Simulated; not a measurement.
System: BiTeI, space group P3m1, 3 atoms in the cell, relaxed with r2SCAN+rVV10; a = 4.359 Å, c = 6.993 Å (hexagonal axes). Starting point: r2SCAN, built-in PAW set, no spin polarisation, no spin-orbit coupling, 6×6×4 k mesh, 500 eV cutoff, fixed occupations. Many-body step: G0W0 with empty bands 343, screening cutoff 120 eV and frequency treatment contour deformation.

In r2SCAN the smallest gap over these k points is 1.51 eV, with direct gaps of 1.51 eV at A, 2.49 eV at M and 2.63 eV at Γ.

### What does G0W0 give?

Over the k points that were corrected, the smallest gap goes from 1.51 eV in r2SCAN (direct at A) to 1.83 eV in G0W0 (direct at A), a change of +0.32 eV (+21 %). Counted from the valence top, the lowest empty level moves by +0.32 eV at A, +0.36 eV at M and +0.36 eV at Γ; over the 15 points that were corrected the shifts run from +0.32 to +0.42 eV: a spread of 0.10 eV on a mean of 0.38 eV, so one scissor shift describes this level only roughly. The quasiparticle weight (renormalisation factor) lies between 0.74 and 0.78 for the top filled and first empty levels.

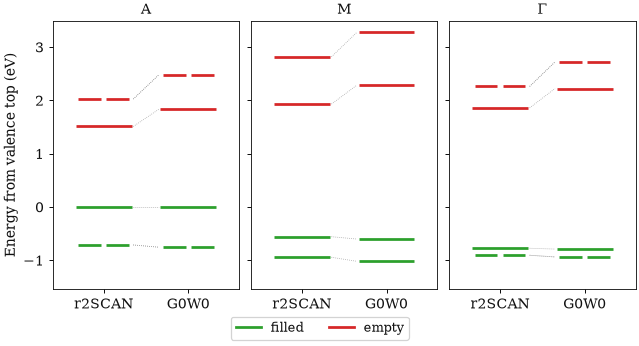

Levels at A, M and Γ in r2SCAN and in G0W0, each set counted from its own valence top. Degenerate partners of corrected states are drawn at the same energy.

| k point | r2SCAN direct gap (eV) | G0W0 direct gap (eV) |
| --- | --- | --- |
| A | 1.51 | 1.83 |
| M | 2.49 | 2.89 |
| Γ | 2.63 | 3.01 |

Spin-orbit coupling is left out, which matters for Bi, I and Te. The PAW data sets were made with another functional. The cell comes from a database of computed structures, and whether it is the stable form of this composition wasn't checked. Bands, cutoffs and mesh are finite, so these values aren't at the basis limit.

The run behind this (3 atoms in its input) took 2.1 min (wall time) on one NVIDIA H100 GPU, with 4 threads of AMD EPYC 7R13 (Zen 3). The host was shared, and the program was a development build.
